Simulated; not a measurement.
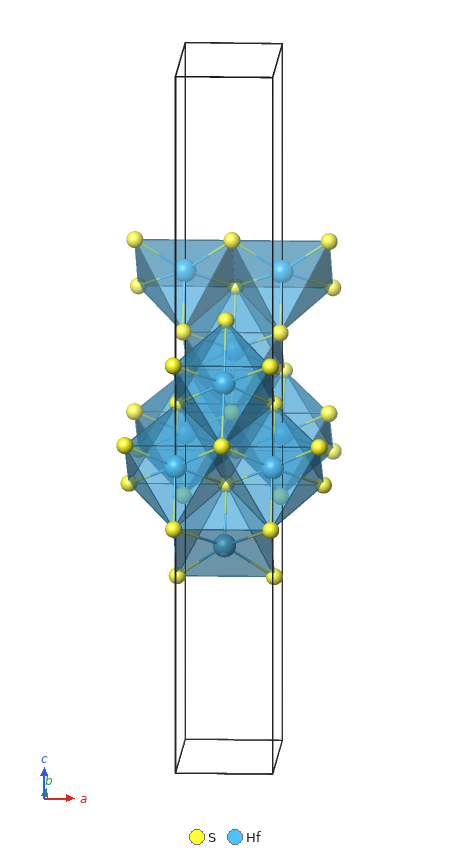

View from the side at a slight tilt, drawn as a polyhedral model. One simulation cell is framed, with atoms on its boundary repeated. Some atoms of the next cells are drawn as well.

HfS$_{2}$, a = 3.65 Å, b = 6.86 Å, c = 26.59 Å, α = 90.00°, β = 90.00°, γ = 90.00°.

Electronic-structure method: DFT PBE, scalar-relativistic, plane waves, PAW. Parameters: 420 eV cutoff, k-points on a 7×4×1 grid, Gaussian smearing of 0.05 eV, no spin polarisation.

Question: Does it come out as a metal, or with a gap?

Answer: A semiconductor at this level, with a gap of 1.51 eV on the k-mesh (the true edges may lie between mesh points, so the gap can be somewhat smaller).

Source of the structure: a structure based on an entry of the Materials Project, from which, or from its relaxed cell, a slab was cut. The atoms were relaxed in a fixed cell with DFT PBE, scalar-relativistic, plane waves, PAW.

Time and hardware: the PBE relaxation behind this (12 atoms in its input) needed 10 min (wall time) on one thread of Intel Xeon Platinum 8488C (Sapphire Rapids), with a peak memory of 1.1 GiB. The host was shared, so the time is rough. The program was a development build.
